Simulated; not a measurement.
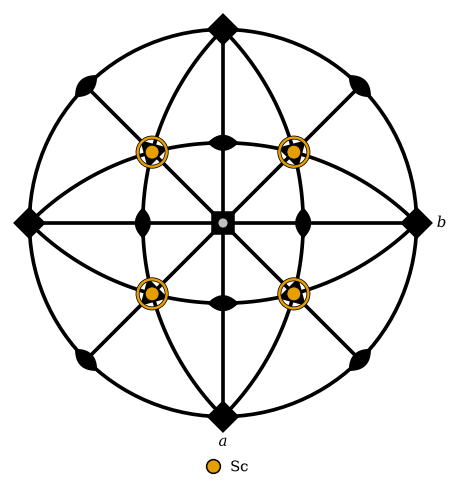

Directions from one silver atom at (0, 0, 0) to its bonded neighbours, in stereographic projection down c (filled: above the plane of the page or in it, open: below). Crystal: ScAg, the geometry relaxed (final pressure about 3 GPa) with the program, DFT PBE, scalar-relativistic, plane waves, PAW. The drawing is computed from the coordinates (standard cell, symmetry found to 0.002 Å).

Neighbours are counted up to 3.30 Å for Sc. The symmetry elements of the site are drawn in: heavy lines are mirror planes (a heavy rim: a mirror in the plane of the page); lens, triangle, square and hexagon are 2-, 3-, 4- and 6-fold axes, a lens in an open square is −4, a triangle in an open hexagon −6; thin dashed diameters join the ends of axes that lie in the page; a small open circle marks inversion.

```
CELL_PARAMETERS angstrom
3.40059 0.00000 0.00000
0.00000 3.40059 0.00000
0.00000 0.00000 3.40059
ATOMIC_POSITIONS crystal
Sc 0.50000 0.50000 0.50000
Ag 0.00000 0.00000 0.00000
```

Q: How many neighbours are there, and at what angles?

A: 8: 8 Sc at 2.94 Å. Angles between bonds: 71° (12×), 109° (12×), 180° (4×).

Q: What is the site's symmetry in the crystal?

A: Point group m-3m (Oh), order 48: three fourfold axes, four threefold axes, six twofold axes, nine mirror planes, an inversion centre. In No. 221, Pm-3m this is Wyckoff position 1a.

Cost: the PBE cell relaxation behind this (2 atoms in its input) took 16 s of wall time on one thread (processor not recorded). The program was a development build.
